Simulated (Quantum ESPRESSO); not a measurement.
# In in Quantum ESPRESSO: notebook

The runs below take In through work function, with PBE.

All numbers are computed with Quantum ESPRESSO 7.5; they aren't measurements. Logs are shortened: lines on timing, memory, paths and dates and some standing lists are left out, and cuts for length are marked.

**1. Starting point**

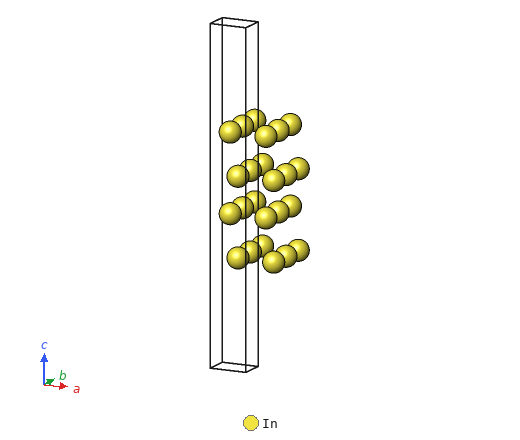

The structure, seen slightly off an axis (indium yellow).

The slab is cut from a database's or a generator's crystal, which needn't be the stable form of the element.

**2. Work function, PBE**

File pw.in:

```
&CONTROL
  calculation = 'scf'
  prefix = 'pwscf'
  outdir = './tmp'
  pseudo_dir = './pseudo'
  tprnfor = .true.
  disk_io = 'low'
/
&SYSTEM
  ibrav = 0
  celldm(1) = 8
  nat = 4
  ntyp = 1
  ecutwfc = 70
  nbnd = 36
  occupations = 'smearing'
  smearing = 'gaussian'
  degauss = 0.00073499
/
&ELECTRONS
  conv_thr = 4d-09
  electron_maxstep = 150
  mixing_beta = 0.3
  mixing_mode = 'local-TF'
/
ATOMIC_SPECIES
In   114.8180 In.upf
CELL_PARAMETERS alat
  0.7878940913652  -0.0000000000000   0.0000000000000
 -0.3939470456720   0.6823362986078   0.0000000000000
  0.0000000000000   0.0000000000000   5.4952561024648
ATOMIC_POSITIONS crystal
In     0.6666666700    0.3333333400    0.3223904780
In     0.3333333300    0.6666666600    0.4407968260
In     0.6666666700    0.3333333400    0.5592031740
In     0.3333333300    0.6666666600    0.6776095220
K_POINTS automatic
9 9 1 0 0 0
```

File pp_density.in:

```
&INPUTPP
  prefix = 'pwscf'
  outdir = './tmp'
  filplot = 'density.dat'
  plot_num = 0
/
&PLOT
  nfile = 1
  filepp(1) = 'density.dat'
  iflag = 3
  output_format = 6
  fileout = 'density.cube'
/
```

File pp_potential.in:

```
&INPUTPP
  prefix = 'pwscf'
  outdir = './tmp'
  filplot = 'potential.dat'
  plot_num = 11
/
&PLOT
  nfile = 1
  filepp(1) = 'potential.dat'
  iflag = 3
  output_format = 6
  fileout = 'potential.cube'
/
```

File pp_elf.in:

```
&INPUTPP
  prefix = 'pwscf'
  outdir = './tmp'
  filplot = 'elf.dat'
  plot_num = 8
/
&PLOT
  nfile = 1
  filepp(1) = 'elf.dat'
  iflag = 3
  output_format = 6
  fileout = 'elf.cube'
/
```

Potentials or basis: PseudoDojo 0.4.1 SR PBE standard.

Started as:

```console
$ OMP_NUM_THREADS=1 mpirun -n 2 pw.x -nk 2 -in pw.in > pw.out
$ OMP_NUM_THREADS=1 mpirun -n 1 pp.x -in pp_density.in > pp_density.out
$ OMP_NUM_THREADS=1 mpirun -n 1 pp.x -in pp_potential.in > pp_potential.out
$ OMP_NUM_THREADS=1 mpirun -n 1 pp.x -in pp_elf.in > pp_elf.out
```

pw.out:

```text
This program is part of the open-source Quantum ESPRESSO suite
     for quantum simulation of materials; please cite
         "P. Giannozzi et al., J. Phys.:Condens. Matter 21 395502 (2009);
         "P. Giannozzi et al., J. Phys.:Condens. Matter 29 465901 (2017);
         "P. Giannozzi et al., J. Chem. Phys. 152 154105 (2020);
     in publications or presentations arising from this work. More details at

     Message from routine setup:
     using ibrav=0 with symmetry is DISCOURAGED, use correct ibrav instead

     K-points division:     npool     =       2
     Subspace diagonalization in iterative solution of the eigenvalue problem:
     a serial algorithm will be used

     G-vector sticks info
     --------------------
     sticks:   dense  smooth     PW     G-vecs:    dense   smooth      PW
     Sum         769     769    223               119671   119671   18733

     Using Slab Decomposition

     bravais-lattice index     =            0
     lattice parameter (alat)  =       8.0000  a.u.
     unit-cell volume          =    1512.6004 (a.u.)^3
     number of atoms/cell      =            4
     number of atomic types    =            1
     number of electrons       =        52.00
     number of Kohn-Sham states=           36
     kinetic-energy cutoff     =      70.0000  Ry
     charge density cutoff     =     280.0000  Ry
     scf convergence threshold =      4.0E-09
     mixing beta               =       0.3000
     number of iterations used =            8  local-TF  mixing
     Exchange-correlation= PBE
                           (   1   4   3   4   0   0   0)

     celldm(1)=   8.000000  celldm(2)=   0.000000  celldm(3)=   0.000000
     celldm(4)=   0.000000  celldm(5)=   0.000000  celldm(6)=   0.000000

     crystal axes: (cart. coord. in units of alat)
               a(1) = (   0.787894  -0.000000   0.000000 )
               a(2) = (  -0.393947   0.682336   0.000000 )
               a(3) = (   0.000000   0.000000   5.495256 )

     reciprocal axes: (cart. coord. in units 2 pi/alat)
               b(1) = (  1.269206  0.732776 -0.000000 )
               b(2) = (  0.000000  1.465553 -0.000000 )
               b(3) = ( -0.000000 -0.000000  0.181975 )

     PseudoPot. # 1 for In read from file:
     In.upf
     Pseudo is Norm-conserving + core correction, Zval = 13.0
     Generated using ONCVPSP code by D. R. Hamann
     Using radial grid of 1964 points,  6 beta functions with:
                l(1) =   0
                l(2) =   0
                l(3) =   1
                l(4) =   1
                l(5) =   2
                l(6) =   2

     atomic species   valence    mass     pseudopotential
     In               13.00   114.81800     In( 1.00)

     12 Sym. Ops., with inversion, found

   Cartesian axes

     site n.     atom                  positions (alat units)
         1        In     tau(   1) = (   0.3939470   0.2274454   1.7716182  )
         2        In     tau(   2) = (   0.0000000   0.4548909   2.4222914  )
         3        In     tau(   3) = (   0.3939470   0.2274454   3.0729647  )
         4        In     tau(   4) = (   0.0000000   0.4548909   3.7236379  )

     number of k points=    12  Gaussian smearing, width (Ry)=  0.0007
                       cart. coord. in units 2pi/alat
        k(    1) = (   0.0000000   0.0000000   0.0000000), wk =   0.0246914
        k(    2) = (   0.0000000   0.1628392   0.0000000), wk =   0.1481481
        k(    3) = (   0.0000000   0.3256784   0.0000000), wk =   0.1481481
        k(    4) = (   0.0000000   0.4885177   0.0000000), wk =   0.1481481
        k(    5) = (   0.0000000   0.6513569   0.0000000), wk =   0.1481481
        k(    6) = (   0.1410229   0.2442588   0.0000000), wk =   0.1481481
        k(    7) = (   0.1410229   0.4070981   0.0000000), wk =   0.2962963
        k(    8) = (   0.1410229   0.5699373   0.0000000), wk =   0.2962963
        k(    9) = (   0.1410229   0.7327765   0.0000000), wk =   0.1481481
        k(   10) = (   0.2820458   0.4885177   0.0000000), wk =   0.1481481
        k(   11) = (   0.2820458   0.6513569   0.0000000), wk =   0.2962963
        k(   12) = (   0.4230687   0.7327765   0.0000000), wk =   0.0493827

     Dense  grid:   119671 G-vectors     FFT dimensions: (  36,  36, 240)

     Initial potential from superposition of free atoms

     starting charge      51.9844, renormalised to      52.0000

     negative rho (up, down):  1.120E-05 0.000E+00
     Starting wfcs are   36 randomized atomic wfcs

     Self-consistent Calculation

     iteration #  1     ecut=    70.00 Ry     beta= 0.30
     Davidson diagonalization with overlap
     ethr =  1.00E-02,  avg # of iterations =  6.0

     Threshold (ethr) on eigenvalues was too large:
     Diagonalizing with lowered threshold

     Davidson diagonalization with overlap
     ethr =  1.64E-04,  avg # of iterations =  5.2

     total energy              =    -531.60043095 Ry
     estimated scf accuracy    <       0.09213859 Ry

     iteration #  2     ecut=    70.00 Ry     beta= 0.30
     Davidson diagonalization with overlap
     ethr =  1.77E-04,  avg # of iterations =  1.1

     total energy              =    -531.58389345 Ry
     estimated scf accuracy    <       0.06380170 Ry

     iteration #  3     ecut=    70.00 Ry     beta= 0.30
     Davidson diagonalization with overlap
     ethr =  1.23E-04,  avg # of iterations =  4.4

     total energy              =    -531.59080840 Ry
     estimated scf accuracy    <       0.00320104 Ry

     iteration #  4     ecut=    70.00 Ry     beta= 0.30
     Davidson diagonalization with overlap
     ethr =  6.16E-06,  avg # of iterations =  7.2

     total energy              =    -531.59114536 Ry
     estimated scf accuracy    <       0.00407177 Ry

     iteration #  5     ecut=    70.00 Ry     beta= 0.30
     Davidson diagonalization with overlap
     ethr =  6.16E-06,  avg # of iterations =  4.7

     total energy              =    -531.59088546 Ry
     estimated scf accuracy    <       0.00320102 Ry

     iteration #  6     ecut=    70.00 Ry     beta= 0.30
     Davidson diagonalization with overlap
     ethr =  6.16E-06,  avg # of iterations =  2.8

     total energy              =    -531.59035892 Ry
     estimated scf accuracy    <       0.00159692 Ry

     iteration #  7     ecut=    70.00 Ry     beta= 0.30
     Davidson diagonalization with overlap
     ethr =  3.07E-06,  avg # of iterations =  7.1

     total energy              =    -531.59065216 Ry
     estimated scf accuracy    <       0.00267312 Ry

     iteration #  8     ecut=    70.00 Ry     beta= 0.30
     Davidson diagonalization with overlap
     ethr =  3.07E-06,  avg # of iterations =  1.8

     total energy              =    -531.59066965 Ry
     estimated scf accuracy    <       0.00086450 Ry

     iteration #  9     ecut=    70.00 Ry     beta= 0.30
     Davidson diagonalization with overlap
     ethr =  1.66E-06,  avg # of iterations =  2.6

     negative rho (up, down):  5.488E-04 0.000E+00

     total energy              =    -531.59078067 Ry
     estimated scf accuracy    <       0.00007351 Ry

     iteration # 10     ecut=    70.00 Ry     beta= 0.30
     Davidson diagonalization with overlap
     ethr =  1.41E-07,  avg # of iterations =  5.9

     negative rho (up, down):  8.347E-05 0.000E+00

     total energy              =    -531.59079026 Ry
     estimated scf accuracy    <       0.00033550 Ry

     iteration # 11     ecut=    70.00 Ry     beta= 0.30
     Davidson diagonalization with overlap
     ethr =  1.41E-07,  avg # of iterations =  5.7

     negative rho (up, down):  3.368E-05 0.000E+00

     total energy              =    -531.59080989 Ry
     estimated scf accuracy    <       0.00005092 Ry

     iteration # 12     ecut=    70.00 Ry     beta= 0.30
     Davidson diagonalization with overlap
     ethr =  9.79E-08,  avg # of iterations =  1.9

     negative rho (up, down):  1.427E-05 0.000E+00

     total energy              =    -531.59081034 Ry
     estimated scf accuracy    <       0.00001060 Ry

     iteration # 13     ecut=    70.00 Ry     beta= 0.30
     Davidson diagonalization with overlap
     ethr =  2.04E-08,  avg # of iterations =  5.4

     negative rho (up, down):  1.135E-05 0.000E+00

     total energy              =    -531.59081118 Ry
     estimated scf accuracy    <       0.00000540 Ry

     iteration # 14     ecut=    70.00 Ry     beta= 0.30
     Davidson diagonalization with overlap
     ethr =  1.04E-08,  avg # of iterations =  1.1

     negative rho (up, down):  5.574E-06 0.000E+00

     total energy              =    -531.59081128 Ry
     estimated scf accuracy    <       0.00000035 Ry

     iteration # 15     ecut=    70.00 Ry     beta= 0.30
     Davidson diagonalization with overlap
     ethr =  6.76E-10,  avg # of iterations =  2.4

     negative rho (up, down):  1.268E-06 0.000E+00

     total energy              =    -531.59081128 Ry
     estimated scf accuracy    <       0.00000001 Ry

     iteration # 16     ecut=    70.00 Ry     beta= 0.30
     Davidson diagonalization with overlap
     ethr =  2.79E-11,  avg # of iterations =  4.9

     End of self-consistent calculation

          k = 0.0000 0.0000 0.0000 ( 15051 PWs)   bands (ev):

   -11.7859 -11.7725 -11.7543 -11.7408 -11.7153 -11.7153 -11.7081 -11.7081
   -11.6863 -11.6863 -11.6813 -11.6813 -11.5874 -11.5874 -11.5388 -11.5388
   -11.4868 -11.4868 -11.4480 -11.4480  -6.2808  -5.5009  -4.1893  -2.5317
     0.4406   2.7233   5.1080   6.4613   6.6970   8.2791   8.5585  10.8637
    11.3442  11.5365  11.5365  12.1511

          k = 0.0000 0.1628 0.0000 ( 15047 PWs)   bands (ev):

   -11.7776 -11.7642 -11.7437 -11.7356 -11.7117 -11.7096 -11.6873 -11.6850
   -11.6786 -11.6759 -11.6544 -11.6519 -11.6026 -11.5937 -11.5522 -11.5426
   -11.5046 -11.4875 -11.4718 -11.4453  -6.0404  -5.2598  -3.9527  -2.3118
     0.7032   2.9544   5.3211   6.6805   6.9165   8.4924   8.7626   9.1222
     9.8414  10.4514  10.8926  11.0839

          k = 0.0000 0.3257 0.0000 ( 14975 PWs)   bands (ev):

   -11.8130 -11.7881 -11.7547 -11.7211 -11.7130 -11.6967 -11.6777 -11.6451
   -11.6377 -11.6224 -11.6183 -11.5899 -11.5724 -11.5610 -11.5549 -11.5358
   -11.5234 -11.5130 -11.4867 -11.4403  -5.3118  -4.5318  -3.2390  -1.6432
     1.4691   3.6190   5.7747   5.8957   6.5685   7.3213   7.5680   7.7491
     9.0181   9.0287   9.2129   9.3732

          k = 0.0000 0.4885 0.0000 ( 14928 PWs)   bands (ev):

   -11.8632 -11.8276 -11.7869 -11.7580 -11.7504 -11.7335 -11.6864 -11.6654
   -11.6374 -11.6074 -11.5751 -11.5370 -11.5318 -11.4825 -11.4791 -11.4760
   -11.4735 -11.4615 -11.4568 -11.4319  -4.0853  -3.3113  -2.0433  -0.5187
     2.6109   2.6851   3.4497   4.4683   4.9795   6.0567   7.0939   7.9632
     8.4045   8.6496   8.7832   9.1043

          k = 0.0000 0.6514 0.0000 ( 14938 PWs)   bands (ev):

   -11.8955 -11.8518 -11.8122 -11.7957 -11.7839 -11.7619 -11.7210 -11.6812
   -11.6504 -11.6135 -11.5464 -11.5237 -11.4967 -11.4474 -11.4374 -11.4264
   -11.4168 -11.4051 -11.3971 -11.3956  -2.3918  -1.6349  -0.4397  -0.1288
     0.8199   1.2576   2.0275   3.3885   4.2731   6.1403   7.1191   7.3996
     7.9385   8.2278   9.3127   9.4613

          k = 0.1410 0.2443 0.0000 ( 15009 PWs)   bands (ev):

   -11.7695 -11.7625 -11.7471 -11.7325 -11.7201 -11.6969 -11.6799 -11.6730
   -11.6454 -11.6390 -11.6198 -11.6193 -11.5825 -11.5810 -11.5635 -11.5553
   -11.5073 -11.5026 -11.4878 -11.4451  -5.5556  -4.7751  -3.4775  -1.8673
     1.2180   3.4062   5.7324   7.0890   7.2786   7.3386   7.9387   8.0087
     8.5568   8.9380   9.0978   9.5572

          k = 0.1410 0.4071 0.0000 ( 14952 PWs)   bands (ev):

   -11.8075 -11.7862 -11.7558 -11.7308 -11.7243 -11.7019 -11.6803 -11.6700
   -11.6421 -11.6220 -11.6082 -11.5723 -11.5686 -11.5527 -11.5269 -11.4994
   -11.4910 -11.4651 -11.4582 -11.4433  -4.5765  -3.7996  -2.5216  -0.9671
     2.2022   4.0233   4.5665   5.0070   6.1536   6.4153   6.5803   7.4751
     7.8707   8.0737   8.2944   8.6299

          k = 0.1410 0.5699 0.0000 ( 14945 PWs)   bands (ev):

   -11.8472 -11.8148 -11.7884 -11.7674 -11.7428 -11.7302 -11.7076 -11.6808
   -11.6391 -11.6249 -11.5716 -11.5370 -11.5298 -11.4856 -11.4811 -11.4578
   -11.4514 -11.4288 -11.4131 -11.4096  -3.1082  -2.3412  -1.0984   0.2991
     1.5655   2.1706   3.3201   3.6877   4.7414   5.5187   6.1187   6.5861
     7.6081   7.9538   8.2930   9.1616

          k = 0.1410 0.7328 0.0000 ( 14906 PWs)   bands (ev):

   -11.8625 -11.8226 -11.8123 -11.7786 -11.7613 -11.7313 -11.7271 -11.6826
   -11.6542 -11.6314 -11.5436 -11.5383 -11.4964 -11.4569 -11.4452 -11.4346
   -11.4225 -11.4184 -11.4070 -11.4040  -1.4924  -0.7693  -0.7486  -0.0993
     0.7123   1.3233   2.2039   2.7117   4.8400   5.5134   6.2955   6.3655
     7.0509   7.7926   7.9604   8.9770

          k = 0.2820 0.4885 0.0000 ( 14956 PWs)   bands (ev):

   -11.7824 -11.7735 -11.7474 -11.7401 -11.7364 -11.7069 -11.6697 -11.6673
   -11.6396 -11.6304 -11.6058 -11.5711 -11.5575 -11.5555 -11.5427 -11.4797
   -11.4669 -11.4408 -11.4132 -11.4080  -3.3521  -2.5826  -1.3326   0.1342
     2.9525   3.2408   3.7717   3.8559   4.3630   5.0076   5.7837   5.8719
     6.6718   7.3451   7.8302   9.3117

          k = 0.2820 0.6514 0.0000 ( 14965 PWs)   bands (ev):

   -11.8006 -11.7758 -11.7683 -11.7361 -11.7186 -11.6859 -11.6673 -11.6585
   -11.6485 -11.6445 -11.5703 -11.5652 -11.5382 -11.5031 -11.4987 -11.4835
   -11.4742 -11.4594 -11.4221 -11.4083  -1.6909  -0.9444   0.1776   0.4314
     1.5514   1.9502   2.6467   3.0769   3.9204   4.2494   4.8755   5.2514
     6.4061   6.8720   7.7332   8.6757

          k = 0.4231 0.7328 0.0000 ( 14958 PWs)   bands (ev):

   -11.8029 -11.7510 -11.7510 -11.7107 -11.6903 -11.6903 -11.6208 -11.6208
   -11.6116 -11.5820 -11.5796 -11.5732 -11.5732 -11.5533 -11.5451 -11.4890
   -11.4890 -11.4841 -11.4403 -11.4403  -0.1641  -0.1641   0.4508   0.4508
     1.4099   2.1734   2.2869   2.2869   3.3250   3.8304   3.8304   4.5513
     6.3633   6.3633   8.4944   8.4944

     the Fermi energy is     2.9565 ev

!    total energy              =    -531.59081129 Ry
     estimated scf accuracy    <          2.8E-10 Ry
     smearing contrib. (-TS)   =      -0.00005546 Ry
     internal energy E=F+TS    =    -531.59075583 Ry

     The total energy is F=E-TS. E is the sum of the following terms:
     one-electron contribution =   -2226.05744719 Ry
     hartree contribution      =    1141.80497636 Ry
     xc contribution           =    -160.17915668 Ry
     ewald contribution        =     712.84087168 Ry

     convergence has been achieved in  16 iterations

     Forces acting on atoms (cartesian axes, Ry/au):

     atom    1 type  1   force =     0.00000000    0.00000000   -0.00444407
     atom    2 type  1   force =     0.00000000    0.00000000    0.00379624
     atom    3 type  1   force =     0.00000000   -0.00000000   -0.00379624
     atom    4 type  1   force =     0.00000000   -0.00000000    0.00444407

     Total force =     0.008266     Total SCF correction =     0.000055

=------------------------------------------------------------------------------=
   JOB DONE.
=------------------------------------------------------------------------------=
```

It took 75 s on 2 MPI ranks of Intel Xeon 6975P-C (Granite Rapids), shared host; peak memory 0.5 GiB.

Results:

```yaml
Free_energy: -7232.6614 eV
Largest_force: 0.114 eV/Å
Band_gap_on_the_k_mesh: none (metal or under the smearing width)
Work_function_of_the_upper_face: 3.78 eV
Work_function_of_the_lower_face: 3.78 eV
```

Forces in eV/Å, atoms in the order of the input:
```
In   0.000  0.000 -0.114
In   0.000  0.000  0.098
In   0.000  0.000 -0.098
In   0.000  0.000  0.114
```

[end of part 1 of 2]
